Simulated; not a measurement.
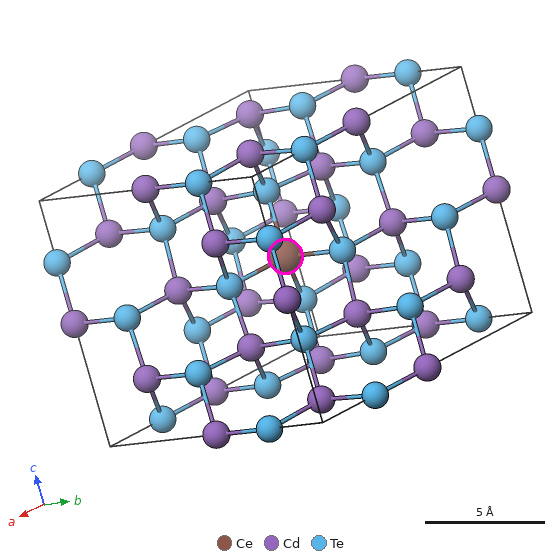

View from a general direction, drawn as a ball-and-stick model. Lines trace the edges of the supercell. The host is CdTe, in a cell of 32 sites, and the cell is neutral. A ring marks the defect's site.

> Where does the cell differ from the host, and how?

Cerium on a cadmium site (a substitutional impurity). It is bonded to four Te in a tetrahedral arrangement at about 3.1 Å.

The atoms were relaxed in the host's cell with DFT PBE+U, scalar-relativistic, plane waves, PAW.

The PBE+U relaxation behind this needed 9.8 min on 8 threads of Intel Xeon at 2.5 GHz (Skylake/Cascade Lake). Shared machine; development build.
